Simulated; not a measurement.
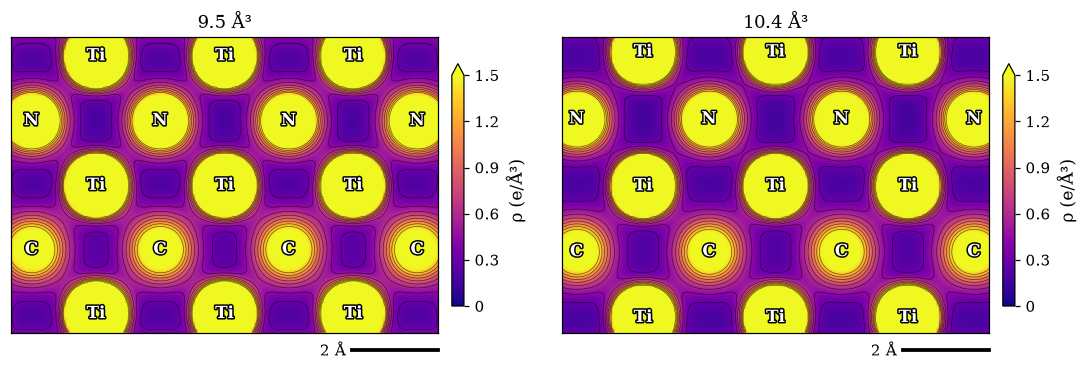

Ti₂CN. The valence pseudo-density of cells scaled evenly to different volumes (given per atom above each panel), on the (110) plane of each (indices in the axes of the cell below), at one length scale and on one colour scale.

A structure from a database of computed crystals, not necessarily the ambient phase; computed without spin polarisation.

Method: DFT r2SCAN, scalar-relativistic, plane waves, PAW.

The largest cell:

```xyz
4
Lattice="3.0814 0.0000 0.0000 -1.5407 0.8895 5.0503 1.5407 -2.6686 0.0000" Properties=species:S:1:pos:R:3 pbc="T T T"
Ti    3.0814   -1.7791    1.2467
Ti    0.0000    0.0000    3.8036
C     0.0000    0.0000    0.0000
N     1.5407   -0.8895    2.5251
```

| volume (Å³/atom) | Ti–C contact in the plane (Å) | ρ at its midpoint (e/Å³) | pressure (GPa) | 
| --- | --- | --- | --- |
| 9.50 | 2.112 | 0.559 | 9.1 | 
| 9.79 | 2.133 | ? | ? | 
| 10.38 | 2.172 | 0.501 | −14.5 | 

> What values belong in the row with question marks?

Over the known rows ln ρ falls by 1.83 per Å of Ti–C distance (the line through the two), which gives 0.538 e/Å³ at 2.133 Å; the calculation gives 0.539 e/Å³. For the pressure, a straight line in volume between the neighbouring rows gives 1.3 GPa; the calculation gives 0.0, lower because pressure rises ever faster on compression.

Wall-clock times with 4 atoms in the input: r2SCAN fixed-volume relaxation (2 runs), 2.9 to 4 min each; r2SCAN single point, 4.2 min. They ran on one thread of Arm Neoverse V1. Launch command: `dft run input.yaml --threads 1 --pin off --max-ram 2560MiB --backend cpu --events-out ev --progress --plain --runs-dir out`. This isn't a like-for-like benchmark. The hosts were shared, and the program was a development build.
